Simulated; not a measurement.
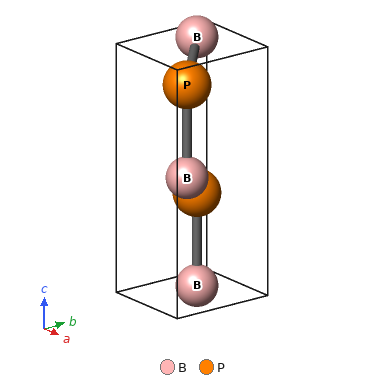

System: BP, space group P6_3mc (No. 186). The picture shows the conventional cell.

Input file:
```
crystal:
  lattice:
    - [3.113791668, 0.0, 0.0]
    - [-1.556895834, 2.6966226866, 0.0]
    - [0.0, 0.0, 5.1704183772]
  atoms:
    - { symbol: B, position: [0.6666666667, 0.3333333333, 0.5006221136] }
    - { symbol: B, position: [0.3333333333, 0.6666666667, 0.0006221136] }
    - { symbol: P, position: [0.6666666667, 0.3333333333, 0.8743778864] }
    - { symbol: P, position: [0.3333333333, 0.6666666667, 0.3743778864] }
basis:
  ecutwfc: 420
kpoints:
  mp_grid: { grid: [12, 12, 8] }
hamiltonian:
  xc: lda
scf:
  occupations: { method: fixed }
output:
  eigenvalues: true
phonons:
  method: dfpt
  dielectric: true
  rigid_motions: translations
  eigenvectors: true
```

Command:
```bash
dft run input.yaml --threads 1 --pin off --max-ram 3072MiB --backend cpu --events-out ev --progress --plain --runs-dir out
```

Calculation: harmonic phonon frequencies at the zone centre with atoms at rest in the given cell, without the long-range term of polar modes, the three translations left out, imaginary frequencies are negative; plane waves with PAW datasets, Γ-centred k mesh. Level: LDA, no spin polarisation.

wave cutoff 420 eV; k mesh 12×12×8; occupations fixed; pressure 8 GPa; phonon method linear response.

Describe the result: the zone-centre optical phonon frequencies (the three acoustic modes are left out).

No frequency is imaginary, so the structure is stable to these displacements (zone-boundary modes weren't tested here). The highest mode lies at 852.4 cm⁻¹ (without the field of polar modes). The optical modes lie at 210.0 (×2), 540.7, 812.8, 818.3 (×2), 842.6, 852.4 (×2) cm⁻¹.

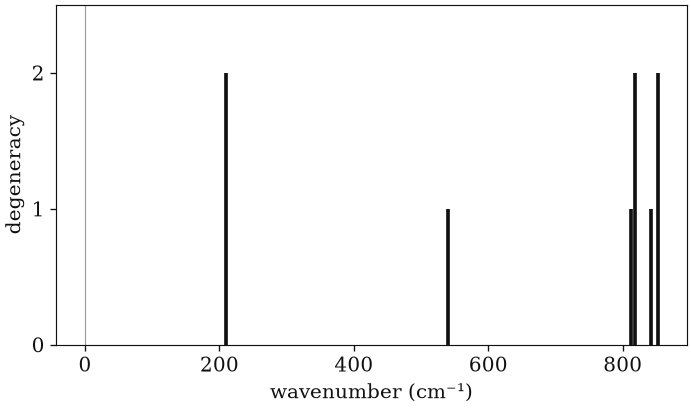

Caveats: a crossing between the sampled k points may be missed; gap may have closed between mesh points.

The LDA phonon run behind this took 2 min of wall time on one thread of Intel Xeon Platinum 8488C (Sapphire Rapids), with a peak memory of 1 GiB. The host was shared, and the program was a development build.
